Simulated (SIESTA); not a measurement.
**La$_{2}$O$_{3}$: 7 runs along one coordinate**

System: La$_{2}$O$_{3}$ (P-62m, 5 atoms in the cell).
Method: Kohn-Sham DFT of a periodic cell, LDA, PseudoDojo 0.4 standard, converted to PSML, no spin polarisation (SIESTA 5.4.2).

The 7 runs differ only in the geometry, by an even scaling of the cell at fixed fractional positions. The structure derives from a Materials Project entry.

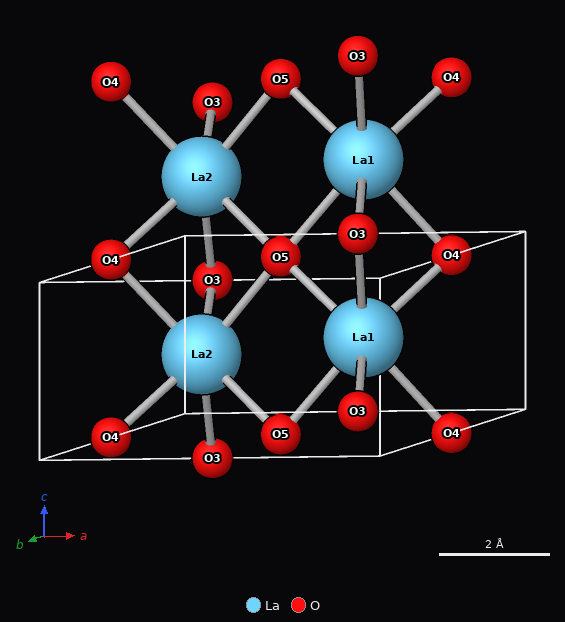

Figure 1. The structure of run 4 (ball-and-stick view of the cell of the calculation, repeated 1 × 1 × 2, seen at an oblique angle; atoms are numbered from 1 in the order of the input). An atom can appear more than once, as a periodic image.

## Input of run 4
```
SystemName                      La2O3
SystemLabel                     La2O3
NumberOfSpecies                 2
NumberOfAtoms                   5
%block ChemicalSpeciesLabel
  1  57 La
  2   8 O
%endblock ChemicalSpeciesLabel

LatticeConstant                 1.0 Ang
%block LatticeVectors
     6.2667802772     0.0000000000     0.0000000000
    -3.1333901386     5.4271909200     0.0000000000
     0.0000000000     0.0000000000     3.2997660000
%endblock LatticeVectors
AtomicCoordinatesFormat         Fractional
%block AtomicCoordinatesAndAtomicSpecies
     0.6666666667     0.3333333333     0.5000000000  1  La
     0.3333333333     0.6666666667     0.5000000000  1  La
     0.5080139900     0.0000000000     0.0000000000  2  O
     0.0000000000     0.5080139900     0.0000000000  2  O
     0.4919860100     0.4919860100     0.0000000000  2  O
%endblock AtomicCoordinatesAndAtomicSpecies

%block kgrid.MonkhorstPack
    4   0   0  0.0
    0   4   0  0.0
    0   0   6  0.0
%endblock kgrid.MonkhorstPack
XC.Functional                   LDA
XC.Authors                      PW92
PAO.BasisSize                   DZP
PAO.EnergyShift                 0.003 Ry
Mesh.Cutoff                     800 Ry
OccupationFunction              FD
ElectronicTemperature           0.05 eV
MaxSCFIterations                120
SCF.MustConverge                false
SCF.Mixer.Method                Pulay
SCF.Mixer.Weight                0.25
SCF.Mixer.History               8
SCF.DM.Tolerance                5.0e-05
SCF.H.Tolerance                 1.0e-03 eV
WriteForces                     true
Charge.Mulliken                 end
%block PAO.Basis
  La 5
  n=5 0 2
    4.197 0.000
  n=6 0 2
    9.500 0.000
  n=5 1 2
    4.957 0.000
  n=6 1 1
    9.500
  n=5 2 2
    8.463 0.000
%endblock PAO.Basis
```

Command:
```bash
siesta La2O3.fdf > La2O3.out 2>&1
```

Lattice vectors (Å) and fractional positions of run 4:
```
   6.266780    0.000000    0.000000
  -3.133390    5.427191    0.000000
   0.000000    0.000000    3.299766
La  0.666667  0.333333  0.500000
La  0.333333  0.666667  0.500000
O   0.508014  0.000000  0.000000
O  -0.000000  0.508014  0.000000
O   0.491986  0.491986  0.000000
```

Run 6 differs from it as follows:
```diff
-     6.2667802772     0.0000000000     0.0000000000
-    -3.1333901386     5.4271909200     0.0000000000
-     0.0000000000     0.0000000000     3.2997660000
+     6.3492473695     0.0000000000     0.0000000000
+    -3.1746236848     5.4986095169     0.0000000000
+     0.0000000000     0.0000000000     3.3431889533
```

## Results, with one run withheld

```tsv
run	volume per atom (Å³)	free energy per atom, from the lowest run given (meV)	pressure (GPa)	gap on the mesh (eV)
1	21.099	56.73	10.49	0.74
2	21.548	31.49	7.56	0.87
3	21.997	14.09	4.92	0.99
4	22.446	3.78	2.49	1.10
5	22.895	0.00	0.27	1.21
6	23.344	?	?	?
7	23.792	9.05	−3.37	1.25
```

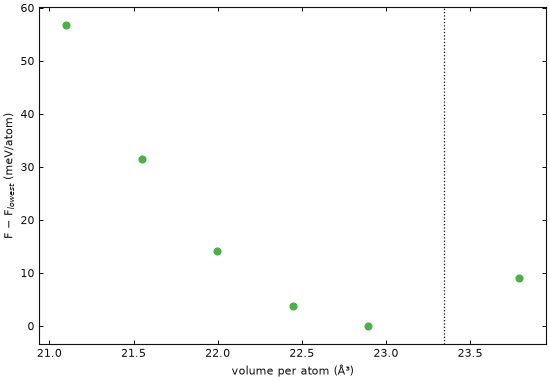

Figure 2. Free energy per atom of the runs given; the dotted line marks run 6.

What should run 6 give?

A cubic polynomial in V^(−2/3) (the Birch–Murnaghan form), fitted to the 6 runs given, misses them by at most 0.04 meV per atom. With x = V^(−2/3) − 0.12634 Å⁻², it reads F = 7.0785 + 5616.5 x + 1.1018e+06 x² + 9.8891e+05 x³ (meV per atom). At run 6 it gives 1.91 meV per atom, and the run itself gives 2.00. The slope of the fit gives a pressure −dF/dV of −1.66 GPa there, and the run prints −1.64 GPa. The fit has its minimum at 22.962 Å³ per atom, where V d²F/dV² gives 104 GPa. Cell shape and fractional positions are held, so this is the stiffness under even scaling; the relaxed bulk modulus wasn't computed. The gap on the mesh goes, without turning, from 0.74 eV in run 1 to 1.25 eV in run 7; run 6 has 1.25 eV. These are gaps of this functional on this mesh, which can miss the band edges; they aren't the measured gap.

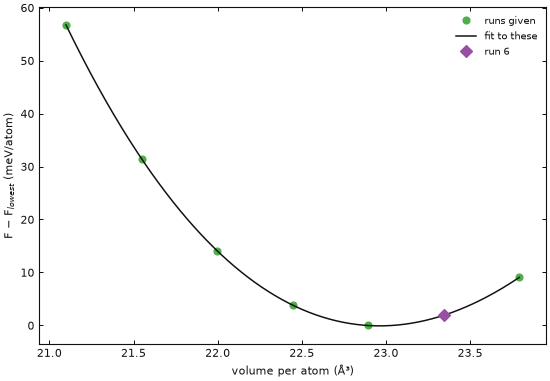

Figure 3. The fit and the withheld run.

## Some lines of the output (run 6)
```
[...]
outcell: Cell volume (Ang**3)        :    116.7175
stepf: Fermi-Dirac step function
siesta: Etot    =     -3248.415960
siesta: FreeEng =     -3248.415960
        iscf     Eharris(eV)        E_KS(eV)     FreeEng(eV)     dDmax    Ef(eV) dHmax(eV)
siesta: E_KS(eV) =            -3261.1797
siesta: E_KS - E_eggbox =     -3261.1797
siesta: Etot    =     -3261.179659
siesta: FreeEng =     -3261.179659
siesta:         Fermi =      -7.085002
siesta: Cell volume =        116.717520 Ang**3
    Orbital volume contribution        =           5.663581 eV
```

Notes on the run: xc_check: WARNING: Pseudopotential generated with GGA PBE functional. Points of doubt noted for this run: mulliken charges mean little with such far-reaching orbitals. With a small basis of atomic orbitals these values can differ much from converged plane-wave results.

Run times: 7 timed runs behind this (LDA single point; inputs of 5 atoms) took 96 s to 1.9 min of wall time each (median 1.7 min), on one thread of Arm Neoverse V1. The hosts were shared, so the times are rough.
